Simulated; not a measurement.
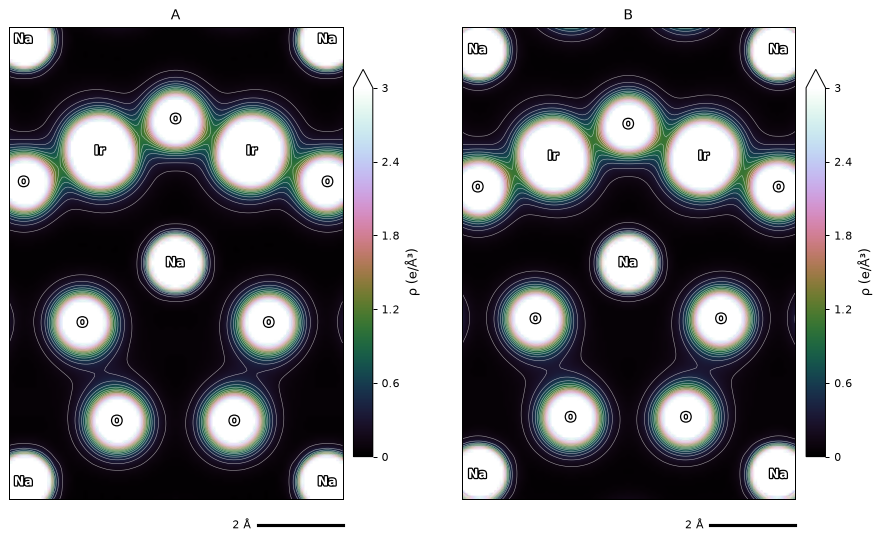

NaIrO3. The valence pseudo-density of two cells that differ in size and shape, on the (110) plane of each (indices in the axes of the calculation cell), at one length scale and on one colour scale; one has 10.9 and the other 11.5 Å³ an atom.

Space group Cmcm; a cell that goes back to a database of computed crystals (as listed there, or changed since), not necessarily the ambient phase; computed without spin polarisation.

Method: DFT PBEsol, scalar-relativistic, plane waves, PAW.

Which is the denser cell? Describe the effect of the change.

Answer. Panel B is the smaller cell, by 6 % in volume. From the larger cell to the smaller, one Na–O contact goes from 2.62 to 2.56 Å, and the density at its midpoint from 0.09 to 0.1 e/Å³; Ir–O goes from 1.94 to 1.92 Å; the pressure goes from −2.5 to 3.1 GPa.

Run times: of two timed runs behind this (PBEsol fixed-volume relaxation), the shorter took 3 min of wall time and the longer 3.3 min, on 2 threads of Intel Xeon Platinum 8259CL (Skylake/Cascade Lake). Shared hosts; development build.
